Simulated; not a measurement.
```xyz
9
Lattice="2.9517 5.1126 0.0000 -5.9035 0.0000 0.0000 0.0000 0.0000 3.4525" Properties=species:S:1:pos:R:3 pbc="T T T"
Fe   -4.3922    0.0000    0.0000
Fe    2.1961    3.8038    0.0000
Fe   -0.7556    1.3088    0.0000
Fe   -2.4263    0.0000    1.7262
Fe    1.2132    2.1013    1.7262
Fe   -1.7386    3.0113    1.7262
P     0.0000    3.4084    0.0000
P    -2.9518    1.7042    0.0000
P     0.0000    0.0000    1.7262
```

Space group P-62m; not relaxed (largest force 0.8 eV/Å); computed pressure about −17 GPa in this cell; computed without spin polarisation.

Theory: DFT, PAW plane waves, PBE.

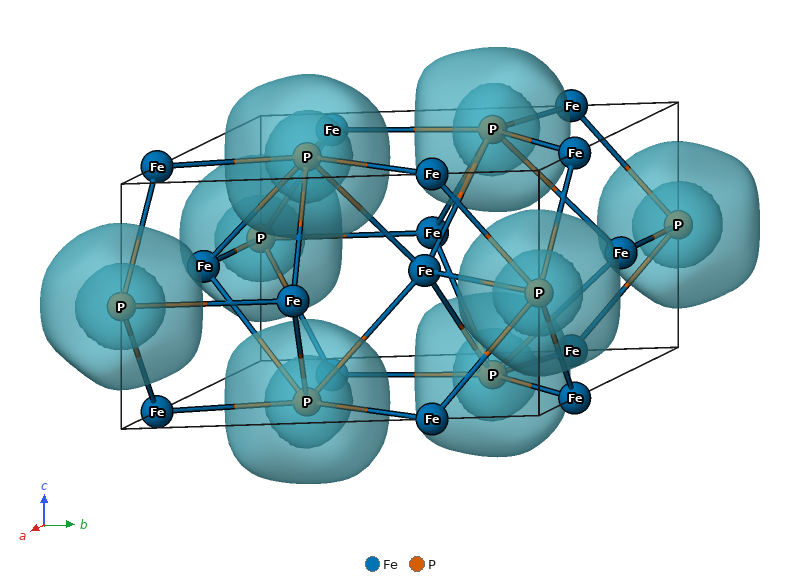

Fe2P. Isosurface of the electron localisation function at 0.55 (cyan), seen slightly off an axis. Core shells are left out. Sticks mark near contacts.

Core electrons are frozen (PAW), and the valence fields are smoothed inside the atomic spheres.

**What do the ELF domains correspond to?**

The ELF exceeds this value in three regions wrapped around P (the valence shell of each), counted in one cell of 9 atoms. Regions shared between cells count once. Along the contacts the grid gives the following. Fe–P (2.23 Å): the ELF peaks at about 0.80 in the valence shell of P, 0.8 Å from its nucleus, and is about 0.50 at the midpoint. Fe–P (2.29 Å): the ELF peaks at about 0.75 in the valence shell of P, 0.8 Å from its nucleus, and is about 0.45 at the midpoint.

Timing: the run behind this (9 atoms in its input) took 2.6 min on one thread (processor not recorded). The program was a development build.
